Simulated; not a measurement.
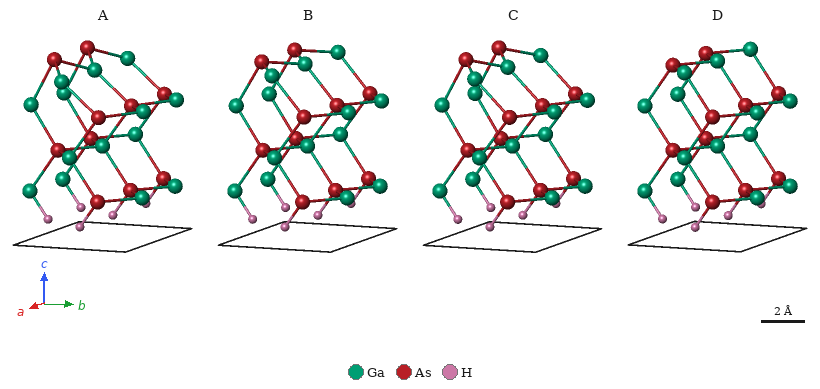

4 geometries from one constrained relaxation of a slab of composition Ga2As2H (cut from the F-43m phase), in shuffled order. Style: ball-and-stick. Shown: the cell of the calculation, outlined in the plane, without the vacuum (origin shifted), slightly off an axis.

Case: clean slab, lower planes held. The slab is the (1 1 0) face of GaAs. 8 atoms are held fixed.

All numbers below come from DFT PBE+D3(BJ), scalar-relativistic, plane waves, PAW. (plane-wave cutoff 420 eV; k-point mesh 2 × 3 × 1; occupations gaussian; smearing width 0.05 eV; no spin polarisation; dipole correction; atoms relaxed in a fixed cell; force threshold 0.03 eV/Å; at most 70 steps)

Order the frames from highest to lowest energy.

Answer. D, B, C, A. They are steps 0, 1, 2, 6, at +1.534 eV per cell of the calculation, +0.528 eV per cell of the calculation, +0.107 eV per cell of the calculation relative to the last. The largest moves, 0.60 Å, are those of Ga atoms. By element the largest moves are Ga 0.60 Å, As 0.31 Å, H 0.03 Å. The lattice vectors keep their values. Some distances before and after: As–Ga 2.458 → 2.493 Å, Ga–H 1.550 → 1.575 Å, As–Ga 2.458 → 2.473 Å, As–Ga 2.458 → 2.443 Å. Bond angles that change, for instance: Ga–As–Ga 109.5° → 88.7°, Ga–As–Ga 109.5° → 94.0°, As–Ga–As 109.5° → 124.2°. After 5 accepted moves (6 points after the start) the energy has fallen by 1.534 eV per cell of the calculation. The largest force component left free by the constraints goes from 1.5 to 0.012 eV/Å. 1 step only repeated the SCF at the same geometry.

Run time: a run of the PBE+D3(BJ) relaxation behind this (20 atoms in its input) took 71 s of wall time on 8 threads of Arm Neoverse V1, with a peak memory of 2.2 GiB. The command was `dft run input.yaml --threads 8 --pin off --max-ram 20480MiB --backend cpu --events-out ev --progress --plain --runs-dir out`. The host was shared with other jobs. The program was a development build.
